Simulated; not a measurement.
TiO2: band-structure calculation (part 1 of 2)

System: TiO2 (6 atoms in the cell).
Method: DFT, PBE, PAW with the program's default frozen-core files, scalar-relativistic, no spin polarisation.

The structure derives from an entry of the Crystallography Open Database. It belongs to a series of runs on one base structure; here: PAW files in place of LAPW. Figures and captions count atoms from 1; the log counts them from 0 in places.

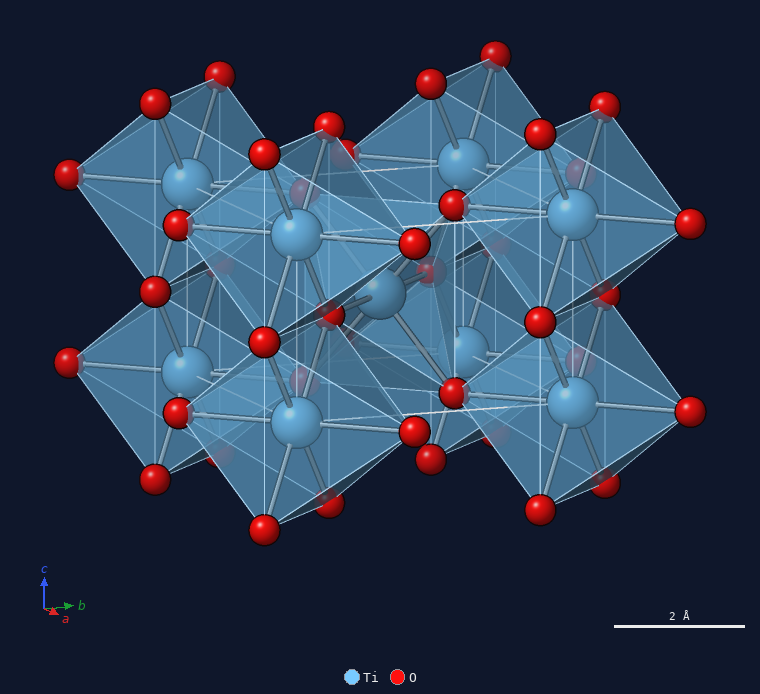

**Figure 1.** The structure as given in the input (polyhedral view of the cell of the calculation, seen slightly off an axis; polyhedra are completed across the faces of the cell).

Results in brief

| quantity | value |
| --- | --- |
| outcome | converged |
| space group (tolerance 0.01 Å) | P4₂/mnm (136) |
| electrons treated | 48 |
| free energy | −7277.2775 eV |
| Fermi energy | 10.049 eV |
| gap on the k-point mesh | 1.93 eV |
| pressure | 5.41 GPa |
| field gradient V_zz (10²¹ V/m²) | Ti −2.65, Ti −2.65, O 2.33, O 2.33, O 2.33, O 2.33 |
| largest force (length of the vector) | 0.233 eV/Å |
| hardware | 2 threads of Intel Xeon (Sapphire Rapids), 64 GiB of memory available, shared host |
| wall time | 35 s (CPU time 68 s) |
| peak memory | 0.47 GiB |

Notes

The cell is under a pressure of 5.4 GPa at this level, so it is not at its volume of zero pressure.

The input
```yaml
crystal:
  lattice:
    - [4.594, 0.0, 0.0]
    - [0.0, 4.594, 0.0]
    - [0.0, 0.0, 2.959]
  atoms:
    - { symbol: Ti, position: [0.0, 0.0, 0.0] }
    - { symbol: Ti, position: [0.5, 0.5, 0.5] }
    - { symbol: O, position: [0.306, 0.306, 0.0] }
    - { symbol: O, position: [0.194, 0.806, 0.5] }
    - { symbol: O, position: [0.694, 0.694, 0.0] }
    - { symbol: O, position: [0.806, 0.194, 0.5] }
kpoints:
  mp_grid: { grid: [7, 7, 10] }
  band_path:
    path:
      - [0.0, 0.0, 0.0]
      - [0.0, 0.5, 0.0]
      - [0.5, 0.5, 0.0]
      - [0.0, 0.0, 0.0]
      - [0.0, 0.0, 0.5]
      - [0.0, 0.5, 0.5]
      - [0.5, 0.5, 0.5]
      - [0.0, 0.0, 0.5]
      - [0.0, 0.5, 0.0]
    npoints: 14
scf:
  occupations: { method: fermi_dirac, width: 0.05 }
hamiltonian:
  xc: pbe
  pseudopotentials: { kind: paw }
output:
  forces: true
  stress: true
  eigenvalues: true
  efg: { contact_densities: true }
  populations: true
  bader: true
  dos: { projected: true, de: 0.2, e_range: [-14, 8] }
  write_density: true
  write_potential: true
  elf: true
  volumetric_format: npy
```

Launch command:
```bash
dft run input.yaml --threads 2 --pin off --max-ram 6144MiB --backend cpu --events-out ev --progress --plain --runs-dir out
```

What the program printed
```
Engine: dft, x86_64-unknown-linux-gnu
Pseudopotentials: kind: paw
Pseudopotential: Ti, paw, valence charge 12, recommended cutoff 420 eV (normal), Ti.paw
Pseudopotential: O, paw, valence charge 6, recommended cutoff 420 eV (normal), O.paw
Functional definition: PBE
  parameter kappa = 0.804
  parameter beta = 0.06672455060314922
  exchange = pbe_x(kappa = kappa, mu = beta*pi^2/3)
  correlation = pbe_c(beta = beta)
Crystal: 6 atoms, lattice volume = 62.449 Å³
Basis set: ecut = 420 eV, 1217 PW (Γ), exchange–correlation on 64×64×40 points (8 copies of the dense FFT grid, shifted against one another)
Bands: 30, of which v1, the nominal top of the filled ones, is band 24 counted from 1 (23 counted from 0)
Symmetry: 16 space group operations
Space group: P42/mnm (ITA 136), of the structure as read, at distance tolerance 4.0e-5 Å
k-points: 60 of 490
Non-local potential: Ti, projectors of the file, l = 0: 3, l = 1: 2, l = 2: 3, l = 3: 1
Non-local potential: O, projectors of the file, l = 0: 2, l = 1: 2, l = 2: 1
PAW form: soft (Blöchl's): semilocal exchange-correlation on the pseudo side does not see the compensation charge
PAW one-centre angular grid: Ti, 590 points (default); XC on 64 Gauss nodes
PAW one-centre angular grid: O, 110 points (default); XC on 64 Gauss nodes
Initial density: superposition of atomic densities (neutral atoms: chi_scale 0, normalization atom), corrected by the library's trained network
Initial wavefunctions: pseudopotential atomic-orbital guess
Functional: x = pbe(κ = 0.804, μ = 0.2195149727645171), c = pbe(β = 0.06672455060314922)
SCF iter   1: F=—  HF=-7277.276394 eV  |F-HF|=—  |Δ(HF+E_count)|=         —  Δρ=2.20e-3  dr2=1.82e-3  ethr=1.77e-3  ⟨swp⟩=5.1  Hψ=7196  notcnv=0
preconditioner: auto → Resta (q_TF=auto, 2.611 Å⁻¹)  ε∞=8.9  [insulator: Δε(μ)=1.914 eV  Ē_g=9.432 eV  σ=0.050 eV  W_gap=1.00  n_scr=18 (ndim 8)  ℏωp=26.6 eV  f_vac=0.019  D(μ)=0.00/eV (n_scr^D=0)  ε∞_Penn≈8.9]
SCF iter   2: F=—  HF=-7277.277108 eV  |F-HF|=—  |Δ(HF+E_count)|=   7.14e-4  Δρ=1.32e-3  dr2=5.59e-4  ethr=3.80e-6  ⟨swp⟩=2.6  Hψ=3602  notcnv=0
SCF iter   3: F=—  HF=-7277.277355 eV  |F-HF|=—  |Δ(HF+E_count)|=   2.47e-4  Δρ=6.51e-4  dr2=1.53e-4  ethr=1.16e-6  ⟨swp⟩=2.1  Hψ=2513  notcnv=0
SCF iter   4: F=—  HF=-7277.277503 eV  |F-HF|=—  |Δ(HF+E_count)|=   1.48e-4  Δρ=1.77e-4  dr2=1.66e-5  ethr=3.19e-7  ⟨swp⟩=2.4  Hψ=2796  notcnv=0
SCF iter   5: F=—  HF=-7277.277459 eV  |F-HF|=—  |Δ(HF+E_count)|=   4.45e-5  Δρ=3.70e-5  dr2=9.42e-7  ethr=3.46e-8  ⟨swp⟩=2.0  Hψ=2482  notcnv=0
SCF iter   6: F=-7277.277459 eV  HF=-7277.277459 eV  |F-HF|=5.82e-8  |Δ(HF+E_count)|=   3.09e-7  Δρ=9.87e-6  dr2=7.63e-8  ethr=2.08e-10  ⟨swp⟩=8.7  Hψ=11961  notcnv=0
SCF 1 converged in 6 iterations: F = -7277.277459 eV  dr2 = 7.63e-8
  greatest PAW one-centre occupation: 0.999 electrons in one spin orbital (limit 2), on the Ti atom at site 1 (counted from 0), in its partial waves of l = 0
```

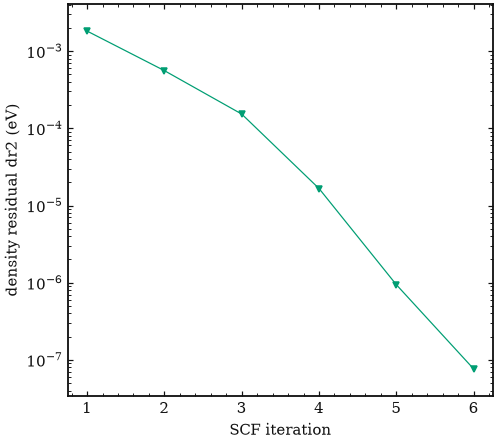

**Figure 2.** Convergence of the self-consistent field: density residual dr2 against the SCF iteration. The residual falls at every step.

```
NSCF: frozen V_eff on 113 k-points
SCF converged after 6 iterations
Free energy (F): -7277.277459 eV
Harris-Foulkes:  -7277.277459 eV  (|F-HF|=5.82e-8)
Internal energy: -7277.277459 eV  (E = F + TS)
E sigma→0 (E₀):  -7277.277459 eV
Fermi energy:    10.048949 eV
--- Per-component energies (eV) ---
  E_band       = -391.052501
  E_kinetic    = 1247.559160
  E_local      = -3090.291662  (includes V_loc(G=0)·N_el)
  E_nonlocal   = 196.448071
  E_hartree    = 1177.624954
  E_xc         = -492.945585
  E_vxc        = -624.332119  (∫ρ·V_xc dr)
  E_paw        = -2722.002495  (= ΣΔE_a)
  E_vpaw       = -475.688117  (= ΣTr[D̂ρ^β])
  E_aug_tail   = 0.010055  (compensation charges beyond the density's cutoff)
  E_ewald      = -3593.679957
  E_smearing   = -0.000000  (= −TS)
  E_closure    = 0.000000  (closes the sum)
  Σ components = -7277.277459   (vs F -7277.277459, Δ=0.00e0)
--- Forces (eV/Å), atoms counted from 1 ---
  atom   1  Ti     0.00000000    -0.00000000     0.00000000
  atom   2  Ti    -0.00000000     0.00000000     0.00000000
  atom   3  O     -0.16489393    -0.16489393     0.00000000
  atom   4  O      0.16489393    -0.16489393     0.00000000
  atom   5  O      0.16489393     0.16489393     0.00000000
  atom   6  O     -0.16489393     0.16489393     0.00000000
  max |Σ_I F_I| component: 8.33e-17 eV/Å
--- Stress (GPa, compression-positive) ---
        5.688193       0.000000       0.000000
        0.000000       5.688193       0.000000
        0.000000       0.000000       4.848664
  P = ⅓ Tr σ = 5.4083 GPa (54.083 kbar)
--- PAW observables at the nuclei: V_zz in 10²¹ V/m², potentials from the cell's mean, atoms counted from 1 ---
  atom   1  Ti V_zz =    -2.649849   η = 0.4914   by run symmetry: allowed
            electrostatic potential = -2527.114483 V   contact ρ = 56792.065055 e/Å³
  atom   2  Ti V_zz =    -2.649849   η = 0.4914   by run symmetry: allowed
            electrostatic potential = -2527.114483 V   contact ρ = 56792.065055 e/Å³
  atom   3  O  V_zz =    +2.334755   η = 0.8834   by run symmetry: allowed
            electrostatic potential = -624.770768 V   contact ρ = 2157.449363 e/Å³
  atom   4  O  V_zz =    +2.334755   η = 0.8834   by run symmetry: allowed
            electrostatic potential = -624.770768 V   contact ρ = 2157.449363 e/Å³
  atom   5  O  V_zz =    +2.334755   η = 0.8834   by run symmetry: allowed
            electrostatic potential = -624.770768 V   contact ρ = 2157.449363 e/Å³
  atom   6  O  V_zz =    +2.334755   η = 0.8834   by run symmetry: allowed
            electrostatic potential = -624.770768 V   contact ρ = 2157.449363 e/Å³
--- Band table (eV; the first three rows and the last of 60) ---
  k-point 0: bands = ["-47.7185", "-47.7014", "-24.0407", "-24.0407", "-23.8720", "-23.8720", "-23.8330", "-23.7982", "-9.0819", "-7.9196", "-7.1554", "-7.1554", "3.3638", "3.7737", "4.2334", "5.2709", "5.2709", "6.5868", "6.5868", "7.1560", "8.4262", "8.6925", "8.6925", "9.1085", "11.0433", "11.3778", "11.5786", "11.6511", "11.6511", "13.5159"]
  k-point 1: bands = ["-47.7142", "-47.6979", "-24.0292", "-24.0292", "-23.8772", "-23.8701", "-23.8701", "-23.8447", "-8.9752", "-7.8573", "-7.2073", "-7.2073", "3.5108", "3.8860", "4.3487", "5.1616", "5.1616", "6.7934", "6.7934", "6.8503", "8.0043", "8.4903", "8.4903", "9.0655", "11.2954", "11.4698", "11.5055", "11.7855", "11.7855", "13.6367"]
  k-point 2: bands = ["-47.7028", "-47.6889", "-23.9983", "-23.9983", "-23.9911", "-23.9648", "-23.8658", "-23.8658", "-8.6839", "-7.7033", "-7.3426", "-7.3426", "3.9117", "4.1832", "4.6883", "5.0327", "5.0327", "6.1657", "7.1299", "7.1758", "7.1758", "7.9813", "7.9813", "8.8667", "11.3854", "11.6404", "11.7651", "12.1087", "12.1087", "13.3973"]
  k-point 59: bands = ["-47.6689", "-47.6689", "-24.2745", "-24.2729", "-23.8931", "-23.8909", "-23.8815", "-23.8813", "-7.8435", "-7.7794", "-7.4890", "-7.4220", "4.2533", "4.4476", "4.6136", "4.7607", "5.5476", "5.6890", "6.4298", "6.4516", "7.8054", "7.8461", "8.3642", "8.4300", "11.5276", "11.7419", "12.3423", "12.3459", "12.3863", "12.5980"]
--- Löwdin populations: 6 sites ---
  site symbol       q [e]
     0     Ti     10.6319
     1     Ti     10.6319
     2      O      6.6448
     3      O      6.6448
     4      O      6.6448
     5      O      6.6448
  spilling = 0.003274 (of n_electrons = 48.000000)
--- Bader charges: 6 sites ---
  site symbol  charge [e]  shift [e]
     0     Ti      2.2835     0.0038
     1     Ti      2.2835     0.0038
     2      O     -1.1417     0.0019
     3      O     -1.1417     0.0019
     4      O     -1.1417     0.0019
     5      O     -1.1417     0.0019
  estimated error of the sums over rays = 4.1e-4 e
```

File bader_charges.tsv
```
# site	symbol	x_ang	y_ang	z_ang	partial_charge_e	electrons	volume_ang3	relative_density_drop	shared_charge_e	partial_wave_shift_e
# quadrature_error_electrons = 4.1e-4
0	Ti	0.0000	0.0000	0.0000	2.28345	19.71655	6.99	-	2.28345	0.00385
1	Ti	2.2970	2.2970	1.4795	2.28345	19.71655	6.99	-	2.28345	0.00385
2	O	1.4058	1.4058	0.0000	-1.14172	9.14172	12.12	-	-1.14172	0.00192
3	O	0.8912	3.7028	1.4795	-1.14172	9.14172	12.12	-	-1.14172	0.00192
4	O	3.1882	3.1882	0.0000	-1.14173	9.14173	12.12	-	-1.14173	0.00192
5	O	3.7028	0.8912	1.4795	-1.14173	9.14173	12.12	-	-1.14173	0.00192
```

File dos.tsv
```
# E-E_F[eV]	g_bin_mean(E)[states/eV]	N(E)
# format = dft-dos/2
# fermi_ev = 10.048949
# fermi_mp_grid = 7 7 10
# fermi_mp_shift = 0 0 0
# g_bin_mean(E): the states in a bin one row spacing wide, centred on E, divided by that spacing. States that the method places at a single energy (under output.dos.method: tetrahedron, those of a tetrahedron whose four corners have one energy) are counted whole in the row whose bin holds that energy (on the edge of two bins, in the lower row). The sum of g_bin_mean over a run of rows, times the row spacing, is the number of states from half a spacing under the first of them to half a spacing over the last (a plain sum, not the trapezoid rule).
-14.000000	0.000000e0	2.400000e1
-13.800000	0.000000e0	2.400000e1
-13.600000	0.000000e0	2.400000e1
-13.400000	0.000000e0	2.400000e1
-13.200000	0.000000e0	2.400000e1
-13.000000	0.000000e0	2.400000e1
-12.800000	0.000000e0	2.400000e1
-12.600000	0.000000e0	2.400000e1
-12.400000	0.000000e0	2.400000e1
-12.200000	0.000000e0	2.400000e1
-12.000000	0.000000e0	2.400000e1
-11.800000	0.000000e0	2.400000e1
-11.600000	0.000000e0	2.400000e1
-11.400000	0.000000e0	2.400000e1
-11.200000	0.000000e0	2.400000e1
-11.000000	0.000000e0	2.400000e1
-10.800000	0.000000e0	2.400000e1
-10.600000	0.000000e0	2.400000e1
-10.400000	0.000000e0	2.400000e1
-10.200000	0.000000e0	2.400000e1
-10.000000	0.000000e0	2.400000e1
-9.800000	0.000000e0	2.400000e1
-9.600000	0.000000e0	2.400000e1
-9.400000	0.000000e0	2.400000e1
-9.200000	0.000000e0	2.400000e1
-9.000000	0.000000e0	2.400000e1
```
